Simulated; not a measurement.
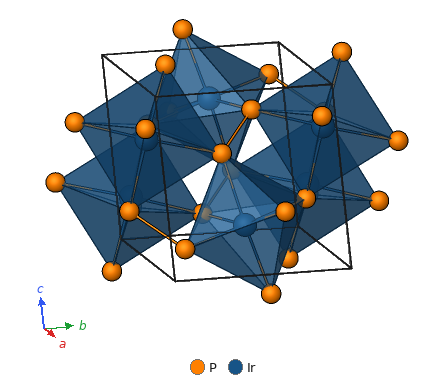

Shown here is a polyhedral view of the crystal, taken slightly off an axis. The parallelepiped is the conventional unit cell. Some atoms of the next cells are drawn as well.

P2Ir, space group P2_1/c (No. 14), a = 5.770 Å, b = 5.806 Å, c = 5.870 Å, α = 90.00°, β = 111.32°, γ = 90.00°. Its origin is a structure listed in the Materials Project. Earlier steps of the study may have refined or changed the cell and positions. A calculation with the program used it as input.

This one geometry was computed with an electronic-structure code (DFT, plane waves, PAW) at five levels of theory: PBE, r2SCAN, PBE with spin-orbit coupling, HSE06 and PBE0. It was relaxed beforehand with r2SCAN.

Which level gives the highest pressure at this volume, and what does that say about its equilibrium volume?

Highest: PBE (2.9 GPa) and PBE with spin-orbit coupling (2.9 GPa), which points to the largest equilibrium volume. Lowest, with the smallest volume: HSE06 (-3.4 GPa) and PBE0 (-3.5 GPa). Levels within 0.5 GPa of each other can't be told apart.

How does the band gap change with the level of theory?

PBE with spin-orbit coupling: a gap of 0.67 eV, indirect; PBE: a gap of 0.67 eV, indirect; r2SCAN: a gap of 0.75 eV, indirect; HSE06: a gap of 1.17 eV, indirect; PBE0: a gap of 1.82 eV, indirect.

Collect the results in a table.

| level | cutoff (eV) | k-mesh of the run's cell | gap (eV) | pressure (GPa) |
| --- | --- | --- | --- | --- |
| PBE | 420 | 6×4×6 | 0.67 | 2.9 |
| r2SCAN | 500 | 6×4×6 | 0.75 | 0.0 |
| PBE with spin-orbit coupling | 420 | 6×4×6 | 0.67 | 2.9 |
| HSE06 | 420 | 4×4×4 | 1.17 | -3.4 |
| PBE0 | 420 | 4×4×4 | 1.82 | -3.5 |

Gaps are taken on the k-mesh, the band path or extra points of each run.

Run times: 5 timed runs behind this (inputs of 12 atoms) needed 13 s to 2 min of wall time each (median 14 s), on one NVIDIA H100 GPU, with 2 threads of AMD EPYC 7R13 (Zen 3). Among them: r2SCAN single point, 13 s; PBE band structure, 14 s; HSE06 single point, 1.7 min; PBE0 single point, 2 min. The times give a sense of scale, and aren't a controlled comparison. The hosts were shared, and the program was a development build.
